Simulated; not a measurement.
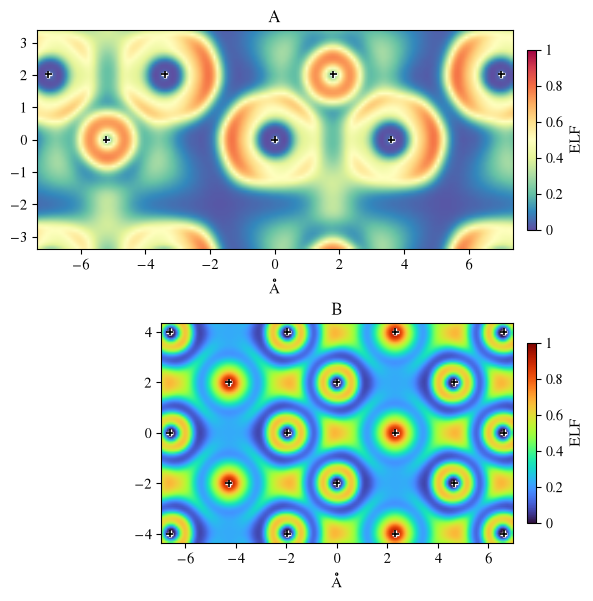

The ELF of 2 systems, each on a plane through atoms (crosses mark nuclei in the plane).

All numbers below come from an electronic-structure code, DFT PBEsol, scalar-relativistic, plane waves, PAW.

System 1: Te2Mo, the (110) plane of the conventional cell. Space group P6₃/mmc; computed without spin polarisation.

```cif
data_structure
_symmetry_space_group_name_H-M 'P 1'
_symmetry_Int_Tables_number 1
_cell_length_a 3.4939
_cell_length_b 3.4939
_cell_length_c 14.0099
_cell_angle_alpha 90.000
_cell_angle_beta 90.000
_cell_angle_gamma 120.000
_cell_volume 148.11
loop_
_atom_site_label
_atom_site_type_symbol
_atom_site_fract_x
_atom_site_fract_y
_atom_site_fract_z
_atom_site_occupancy
Te1 Te 0.33333 0.66667 0.62114 1
Te2 Te 0.66667 0.33333 0.12114 1
Te3 Te 0.33333 0.66667 0.87886 1
Te4 Te 0.66667 0.33333 0.37886 1
Mo1 Mo 0.33333 0.66667 0.25000 1
Mo2 Mo 0.66667 0.33333 0.75000 1
```

System 2: Ti2Cd, the (11̄0) plane of the conventional cell. Space group I4/mmm; computed without spin polarisation.

Match each panel to its system.

Answer. Panel A is system 1, Te2Mo: the plane holds Te and Mo. Te–Mo (2.71 Å): the ELF is about 0.55 at the midpoint. Panel B is system 2, Ti2Cd: the plane holds Ti and Cd. Ti–Ti (2.80 Å): the ELF is about 0.25 at the midpoint; no shared electron pair shows on this line.

Run times: of two timed runs behind this (PBEsol cell relaxation; inputs of 3 to 6 atoms), the shorter needed 56 s of wall time and the longer 2.6 min, on one thread of Intel Xeon Platinum 8259CL (Skylake/Cascade Lake), where recorded. Some hosts were shared, so the times are rough. The program was a development build.
